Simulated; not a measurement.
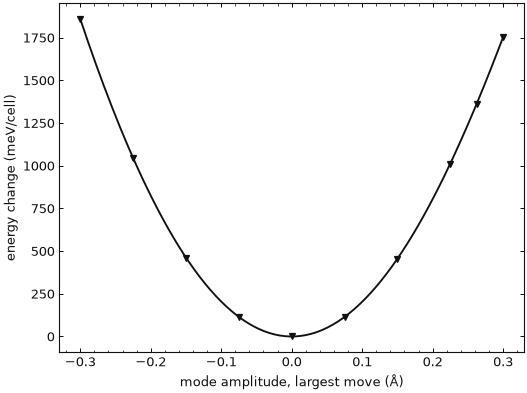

The plot gives the computed energy change against mode amplitude for BN, space group P6_3mc (No. 186).

Structure:
```xyz
4
Lattice="2.5539 0.0000 0.0000 -1.2770 2.2118 0.0000 0.0000 0.0000 4.2269" Properties=species:S:1:pos:R:3 pbc="T T T"
B     1.2770    0.7373    4.2257
B     0.0000    1.4745    2.1123
N     1.2770    0.7373    2.6430
N     0.0000    1.4745    0.5295
```

Displacement pattern for amplitude 1 (x, y, z for each atom, in the order of the cell):
```csv
atom,x,y,z
B1,0.00,-0.94,0.00
B2,0.00,0.94,0.00
N3,0.00,1.00,0.00
N4,0.00,-1.00,0.00
```

Calculation: a normal mode of the cell frozen into a crystal at growing amplitude, by plane-wave density functional theory with PAW datasets, free energies less that of the undisturbed cell, pressure positive in compression; scalar-relativistic. Level: r2SCAN, no spin polarisation.

- wave cutoff: 500 eV
- k mesh: 12×12×6
- occupations: Gaussian
- smearing width: 0.05 eV
- k shift: (0, 0, 0) (mesh steps)
- start: as given

From this curve and the settings, what does the calculation give for the force along the mode, pressure and gap on the k mesh at the same points?

The force along the mode falls from 12.3 eV/Å at mode amplitude −0.3000 Å to −10.9 eV/Å at 0.3000 Å, and changes sign near 0.000 Å. The pressure goes from −3.820 GPa at mode amplitude −0.3000 Å to −5.265 GPa at 0.3000 Å, not monotonically, with a low of −5.453 GPa at 0.2250 Å. The gap on the k mesh stays open and runs from 3.963 eV at mode amplitude −0.3000 Å to 2.950 eV at 0.3000 Å, with its largest value, 5.755 eV, at 0.0000 Å.

```json
{"mode amplitude, largest move (Å)": "-0.3000", "force along the mode (eV/Å)": "12.3", "pressure (GPa)": "-3.820", "gap on the k mesh (eV)": "3.963"}
{"mode amplitude, largest move (Å)": "-0.2250", "force along the mode (eV/Å)": "9.3", "pressure (GPa)": "-4.912", "gap on the k mesh (eV)": "4.817"}
{"mode amplitude, largest move (Å)": "-0.1500", "force along the mode (eV/Å)": "6.2", "pressure (GPa)": "-5.080", "gap on the k mesh (eV)": "5.469"}
{"mode amplitude, largest move (Å)": "-0.0750", "force along the mode (eV/Å)": "3.1", "pressure (GPa)": "-4.872", "gap on the k mesh (eV)": "5.653"}
{"mode amplitude, largest move (Å)": "0.0000", "force along the mode (eV/Å)": "0.0", "pressure (GPa)": "-4.741", "gap on the k mesh (eV)": "5.755"}
{"mode amplitude, largest move (Å)": "0.0750", "force along the mode (eV/Å)": "-3.0", "pressure (GPa)": "-4.887", "gap on the k mesh (eV)": "5.573"}
{"mode amplitude, largest move (Å)": "0.1500", "force along the mode (eV/Å)": "-6.0", "pressure (GPa)": "-5.221", "gap on the k mesh (eV)": "5.239"}
{"mode amplitude, largest move (Å)": "0.2250", "force along the mode (eV/Å)": "-8.8", "pressure (GPa)": "-5.453", "gap on the k mesh (eV)": "4.389"}
{"mode amplitude, largest move (Å)": "0.2625", "force along the mode (eV/Å)": "-9.9", "pressure (GPa)": "-5.427", "gap on the k mesh (eV)": "3.683"}
{"mode amplitude, largest move (Å)": "0.3000", "force along the mode (eV/Å)": "-10.9", "pressure (GPa)": "-5.265", "gap on the k mesh (eV)": "2.950"}
```

Note: reference crystal is not relaxed.

Cost: 10 of the runs behind this (r2SCAN single point; inputs of 4 atoms) took 1.5 to 10 s of wall time each (median 1.6 s), on 2 threads of AMD EPYC 9R45 (Zen 5) or Intel Xeon at 2.5 GHz (Skylake/Cascade Lake). Launch command: `dft run input.yaml --threads 2 --pin off --max-ram 5120MiB --backend cpu --events-out ev --progress --plain --runs-dir out`. The hosts were shared with other jobs. The program was a development build.
